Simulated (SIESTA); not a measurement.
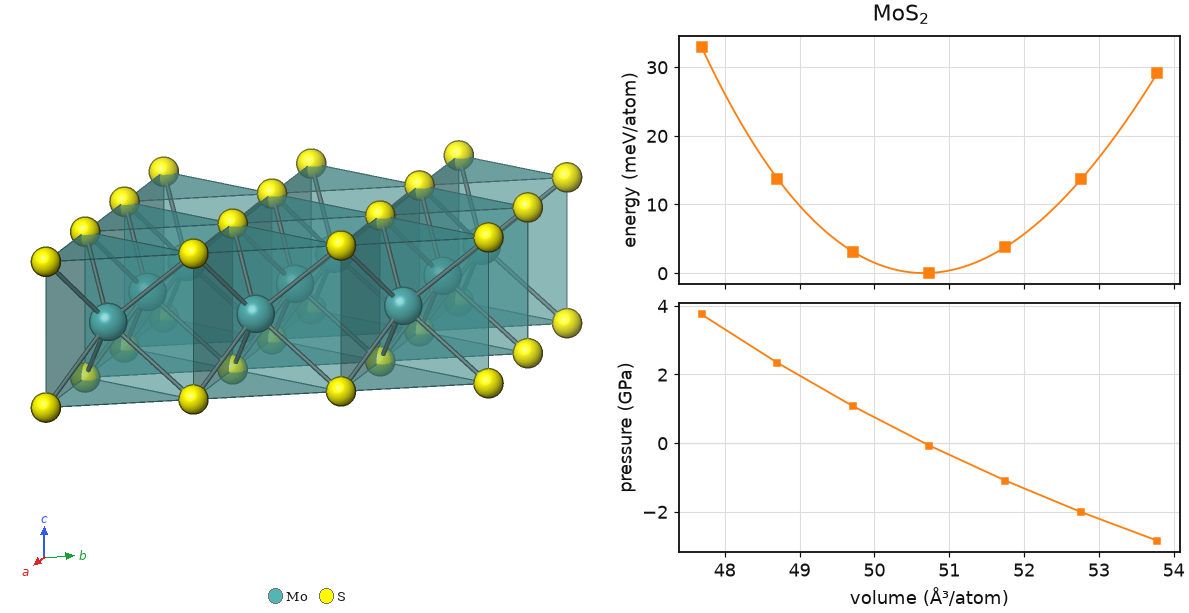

The picture above shows the energy and pressure against volume for MoS₂, space group P-6m2 (No. 187). The slab (repeated in the plane, vacuum cut away) is drawn beside the plot.

Cell as given: a = 3.184 Å, b = 3.184 Å, c = 17.335 Å, α = 90.00°, β = 90.00°, γ = 120.00°; 3 atoms.

Method: DFT in numerical atomic orbitals with pseudopotentials, no spin polarisation; energies at scaled volumes of the given cell, shape and fractions fixed, counted from the fit's minimum, third-order Birch-Murnaghan fit (SIESTA 5.4.2). Level: PBEsol.

k mesh 10×10×2; occupations Fermi–Dirac; smearing width 0.05 eV; potentials PseudoDojo 0.4 standard, converted to PSML, two zetas on semicore shells; program settings basis DZP, mesh cutoff 800 Ry.

Give the fitted equation-of-state parameters.

Answer. A third-order Birch–Murnaghan fit gives V0 = 50.66 Å³/atom, B0 = 54.2 GPa and B′ = 4.4.

How does the pressure vary with volume?

Answer. It falls from 3.75 GPa at volume 47.69 Å³/atom to −2.84 GPa at 53.78 Å³/atom, and changes sign near 50.7 Å³/atom.

Note: mulliken charges mean little with such far-reaching orbitals; the atomic fractions, and in a volume scan the shape, are frozen while scaling, which makes layered, chain and framework solids too stiff.

The PBEsol equation of state behind this (3 atoms in its input) took 4.7 min (wall time) on one thread of Intel Xeon 6975P-C (Granite Rapids). The host was shared with other jobs.
